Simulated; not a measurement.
Take the following structure.

```cif
data_structure
_symmetry_space_group_name_H-M 'P 1'
_symmetry_Int_Tables_number 1
_cell_length_a 3.5327
_cell_length_b 3.5327
_cell_length_c 14.2261
_cell_angle_alpha 90.000
_cell_angle_beta 90.000
_cell_angle_gamma 120.000
_cell_volume 153.75
loop_
_atom_site_label
_atom_site_type_symbol
_atom_site_fract_x
_atom_site_fract_y
_atom_site_fract_z
_atom_site_occupancy
Te1 Te 0.33333 0.66667 0.62264 1
Te2 Te 0.66667 0.33333 0.12264 1
Te3 Te 0.33333 0.66667 0.87736 1
Te4 Te 0.66667 0.33333 0.37736 1
Mo1 Mo 0.33333 0.66667 0.25000 1
Mo2 Mo 0.66667 0.33333 0.75000 1
```

Q: Interpret the file: composition, symmetry and coordination.

A: The solid is Te2Mo. The symmetry is that of P6_3/mmc (No. 194), on a primitive hexagonal lattice. The prototype is 2H molybdenite (MoS₂) type. It has 6 atoms to the cell (4 Te, 2 Mo). The polyhedra are MoTe6 trigonal prisms; they share edges. Te bonds to three Mo in a trigonal pyramidal arrangement at 2.73 Å. Each Mo atom is coordinated by six Te in a trigonal prismatic arrangement at 2.73 Å. The contacts within bonding distance build Te2Mo layers parallel to (001).

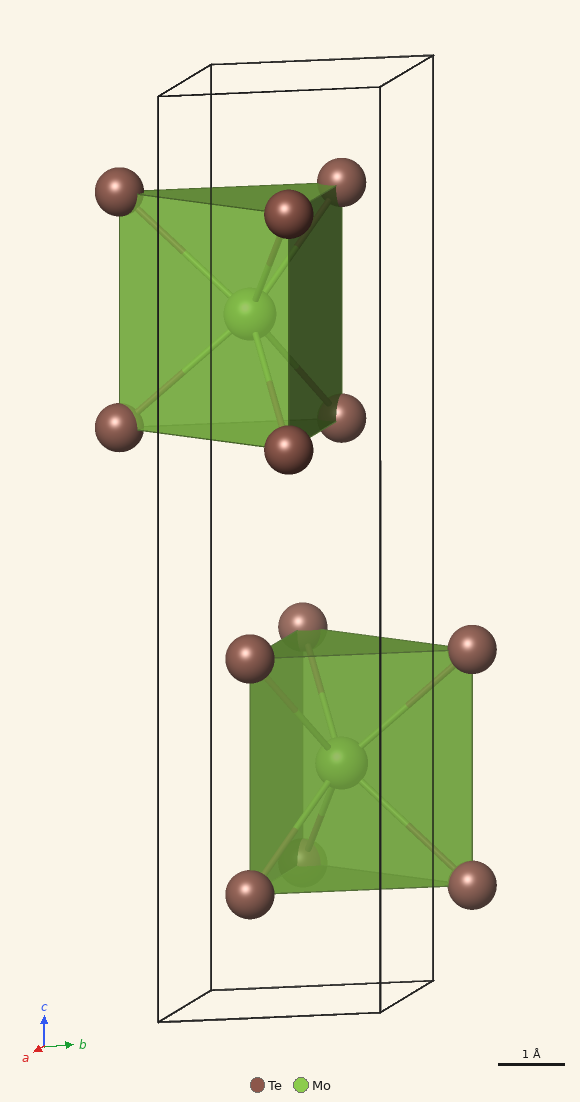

A polyhedral rendering, viewed slightly off an axis. The frame is the conventional unit cell; atoms at its boundary are shown with their periodic copies. Some atoms of the next cells are drawn as well.

Provenance: a structure based on an entry of the Crystallography Open Database. It was relaxed at fixed volume with DFT PBE+D3(BJ), scalar-relativistic, plane waves, PAW.

Cost: a run of the PBE+D3(BJ) fixed-volume relaxation behind this (6 atoms in its input) took 57 s (wall time) on 2 threads of Arm Neoverse V1, with a peak memory of 0.58 GiB. Command: `dft run input.yaml --threads 2 --pin off --max-ram 5120MiB --backend cpu --events-out ev --progress --plain --runs-dir out`. The host was shared, so the time is rough. The program was a development build.
